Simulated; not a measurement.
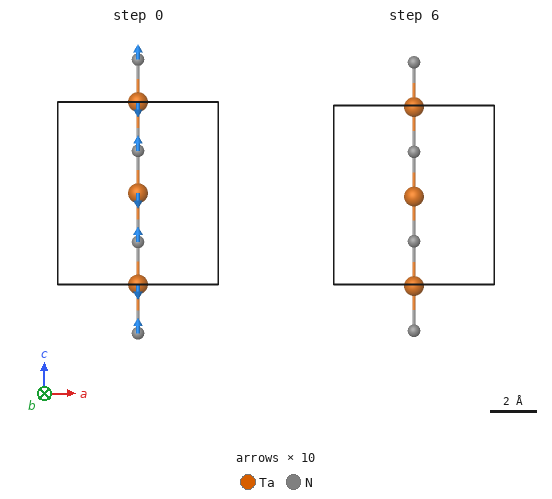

The structure of a wire of composition TaN before (left) and after (right) a relaxation, at one scale. The blue arrows give the displacements (the part carried along by the change of the cell is left out), 10 times their true length.

Style: ball-and-stick. Shown: the 2 repeat of the cell, with the vacuum cut short, along the b axis.

Case: dimerised chain of atoms.

Level of theory: DFT PBE, scalar-relativistic, plane waves, PAW. Set-up: plane-wave cutoff 420 eV; k-point mesh 1 × 1 × 16; occupations gaussian; smearing width 0.05 eV; collinear spin; cell relaxed at fixed a, b, alpha, beta, gamma; force threshold 0.01 eV/Å; at most 45 steps.

What changed between the two?

Answer. The largest moves relative to the structure's centre, 0.068 Å, are those of Ta and N atoms. By element the largest moves are N 0.068 Å, Ta 0.068 Å. Along the periodic axis the drawn cell goes c 7.951 → 7.800 Å (−1.9 %). Near-neighbour distances that change, for instance: N–Ta 2.127 → 1.950 Å, N–Ta 1.849 → 1.950 Å. Over 5 accepted moves (6 points after the start) the energy falls by 78.4 meV per cell of the calculation. Largest force component: 0.84 eV/Å at the start, 0.00023 eV/Å at the end. The SCF was repeated once at an unchanged geometry on a basis and grid sized afresh for the cell, which shifted the energy by 1.0 meV per cell of the calculation at most. The program noted that the starting moments weren't kept. The run took 33 s on 2 threads of Arm Neoverse V2, on a shared host, peak memory 0.53 GiB.
